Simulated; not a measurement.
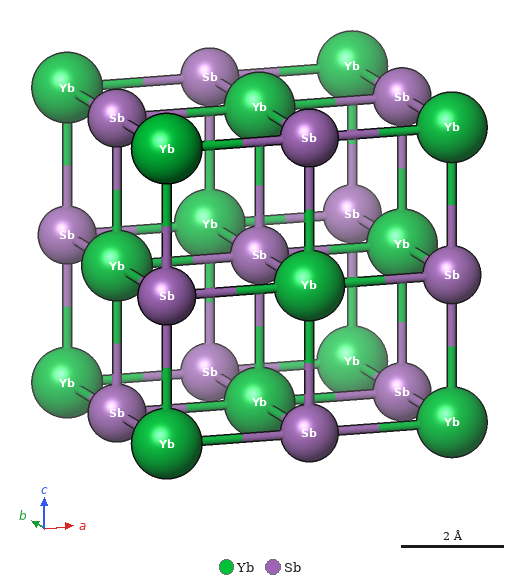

Reference structure: solid YbSb (set up in Fm-3m). A ball-and-stick model of the conventional cell (4 times the calculation's cell), seen slightly off an axis. Lengths and directions refer to the drawn axes.

Method: DFT, PBE, PAW with the program's default frozen-core files, scalar-relativistic. Set-up: plane-wave cutoff 420 eV; k-point mesh 10 × 10 × 10; occupations fermi dirac; smearing width 0.08 eV; no spin polarisation.

Change: All lengths are scaled by −1.0 % (volume −3.0 %), the atoms keeping their fractional coordinates. No relaxation follows.

**What does the calculation give for the changed structure?**

Near-neighbour distances before and after: Sb–Yb 2.961 → 2.931 Å. The space group stays Fm-3m (No. 225). Energy change: +51.3 meV per atom. Pressure: 9.4 GPa before, 12.0 GPa after. All forces vanish by symmetry.

Cost: of two timed runs behind this (inputs of 2 atoms), the shorter took 5.7 s of wall time and the longer 14 s, on one thread (processor not recorded). The program was a development build.
